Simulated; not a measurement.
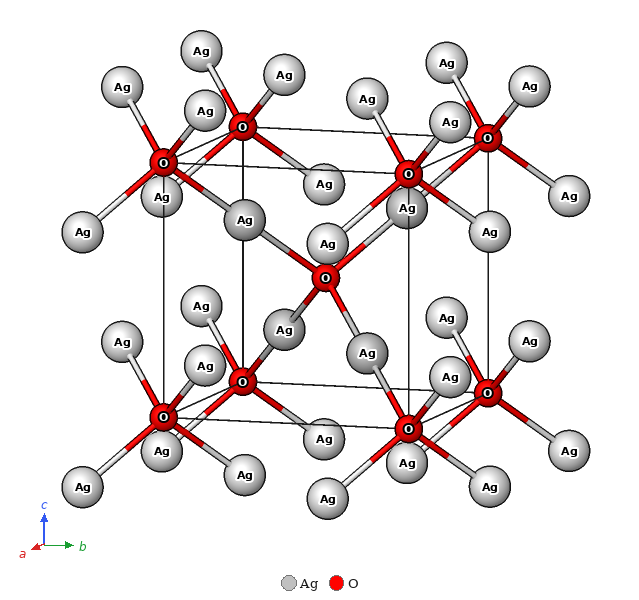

The crystal in a ball-and-stick representation, seen slightly off an axis. The frame is the conventional unit cell; atoms at its boundary are shown with their periodic copies. Every bond is drawn to its end, so some atoms lie outside the box, in fainter colours.

Ag2O, cuprite (Cu₂O) type, space group Pn-3m (No. 224), a = 4.756 Å, b = 4.756 Å, c = 4.756 Å, α = 90.00°, β = 90.00°, γ = 90.00°. The structure was taken from a structure as deposited in the Crystallography Open Database. Earlier steps of the study may have refined or changed the cell and positions. A calculation with the program used it as input.

This one geometry was computed with an electronic-structure code (DFT, plane waves, PAW) at four levels of theory: HSE06, r2SCAN, PBE with spin-orbit coupling and PBE0. It was relaxed beforehand with r2SCAN.

### Which level gives the highest pressure at this volume, and what does that say about its equilibrium volume?

Highest: PBE with spin-orbit coupling (2.6 GPa), which points to the largest equilibrium volume. Lowest, with the smallest volume: r2SCAN (0.0 GPa). Levels within 0.5 GPa of each other can't be told apart.

### How does the band gap change with the level of theory?

PBE with spin-orbit coupling: a gap of 0.14 eV, direct; r2SCAN: a gap of 0.24 eV, direct; HSE06: a gap of 1.14 eV, direct; PBE0: a gap of 1.86 eV, direct.

### Collect the results in a table.

| level | cutoff (eV) | k-mesh of the run's cell | gap (eV) | pressure (GPa) |
| --- | --- | --- | --- | --- |
| HSE06 | 420 | 4×4×4 | 1.14 | 1.7 |
| r2SCAN | 500 | 6×6×6 | 0.24 | 0.0 |
| PBE with spin-orbit coupling | 420 | 6×6×6 | 0.14 | 2.6 |
| PBE0 | 420 | 4×4×4 | 1.86 | 1.6 |

Gaps are taken on the k-mesh, the band path or extra points of each run.

Cost: 4 timed runs behind this (inputs of 6 atoms) took 6 to 71 s of wall time each, on 4 threads of Intel Xeon at 2.7 GHz. Of these: r2SCAN single point, 6 s; PBE0 single point, 66 s; HSE06 single point, 71 s. Launch command: `dft run input.yaml --threads 4 --pin off --max-ram 7372MiB --backend cpu --events-out ev --progress --plain --runs-dir out`. Each time covers all that its run computed. The hosts were shared, and the program was a development build.
